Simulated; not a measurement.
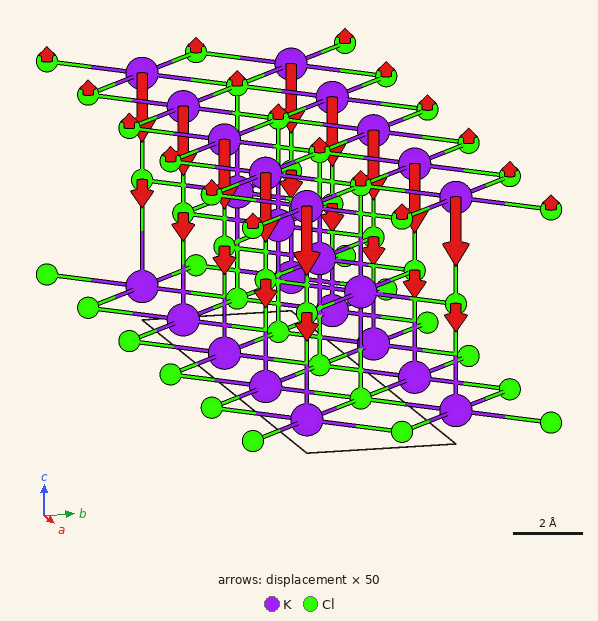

A constrained relaxation of a slab of composition KCl (cut from the Fm-3m phase). The starting structure is drawn; red arrows show the displacements, 50 times their true length.

A ball-and-stick model of the cell of the calculation, outlined in the plane, without the vacuum, seen slightly off an axis.

Case: flat (0 0 1) slab. 8 atoms are held fixed.

Level of theory: DFT PBE, scalar-relativistic, plane waves, PAW.

Input
```yaml
crystal:
  lattice:
    - [18.0407353586, 0.0, 0.0]
    - [0.0, 4.5101838396, 0.0]
    - [0.0, 0.0, 21.5675447322]
  atoms:
    - { symbol: K, position: [0.0, 0.0, 0.0695489458] }
    - { symbol: K, position: [0.125, 0.5, 0.2174184236] }
    - { symbol: Cl, position: [0.0, 0.0, 0.2174184236] }
    - { symbol: Cl, position: [0.125, 0.5, 0.0695489458] }
    - { symbol: K, position: [0.25, 1.0, 0.0695489458] }
    - { symbol: K, position: [0.375, 0.5, 0.2174184236] }
    - { symbol: Cl, position: [0.25, 1.0, 0.2174184236] }
    - { symbol: Cl, position: [0.375, 0.5, 0.0695489458] }
    - { symbol: K, position: [0.5, 1.0, 0.0695489458] }
    - { symbol: K, position: [0.625, 0.5, 0.2174184236] }
    - { symbol: Cl, position: [0.5, 1.0, 0.2174184236] }
    - { symbol: Cl, position: [0.625, 0.5, 0.0695489458] }
    - { symbol: K, position: [0.75, 1.0, 0.0695489458] }
    - { symbol: K, position: [0.875, 0.5, 0.2174184236] }
    - { symbol: Cl, position: [0.75, 1.0, 0.2174184236] }
    - { symbol: Cl, position: [0.875, 0.5, 0.0695489458] }
    - { symbol: K, position: [0.0, 0.0, 0.3652879015] }
    - { symbol: Cl, position: [0.125, 0.5, 0.3652879015] }
    - { symbol: K, position: [0.25, 1.0, 0.3652879015] }
    - { symbol: Cl, position: [0.375, 0.5, 0.3652879015] }
    - { symbol: K, position: [0.5, 1.0, 0.3652879015] }
    - { symbol: Cl, position: [0.625, 0.5, 0.3652879015] }
    - { symbol: K, position: [0.75, 1.0, 0.3652879015] }
    - { symbol: Cl, position: [0.875, 0.5, 0.3652879015] }
basis:
  ecutwfc: 420
kpoints:
  mp_grid: { grid: [2, 6, 1] }
hamiltonian:
  xc: pbe
scf:
  occupations: { method: gaussian, width: 0.05 }
output:
  forces: true
  eigenvalues: true
  populations: true
  write_density: true
  write_potential: true
  elf: true
  volumetric_format: npy
relax:
  adjacent_minimum: "off"
  f_tol: 0.02
  max_steps: 45
  constraints: [{ sites: [0, 3, 4, 7, 8, 11, 12, 15] }]
efield:
  axis: 3
  dipole_correction: true
  ramp_width: 0.04
```

Launched with:
```bash
dft run input.yaml --threads 4 --pin off --max-ram 9216MiB --backend cpu --events-out ev --progress --plain --runs-dir out
```

Which element moves most?

Answer. Potassium: up to 0.042 Å, against 0.017 Å for chlorine.

What did the optimiser do to the structure, and how much energy did it gain?

Answer. The largest moves, 0.042 Å, are those of K17, K19, K21 and K23. K17 goes along the normal (−c). By element the largest moves are K 0.042 Å, Cl 0.017 Å. The cell doesn't change. Among the contacts that change: Cl11–K21 3.189 → 3.165 Å, K13–Cl15 3.189 → 3.172 Å, K10–Cl22 3.189 → 3.197 Å. The energy falls by 6.8 meV per cell of the calculation in 1 geometry step. Largest force component left free by the constraints: 0.07 eV/Å at the start, 0.0096 eV/Å at the end.

Timing: the PBE relaxation behind this (24 atoms in its input) needed 2.2 min of wall time on 4 threads of Arm Neoverse V2, with a peak memory of 4.2 GiB. The host was shared with other jobs. The program was a development build.
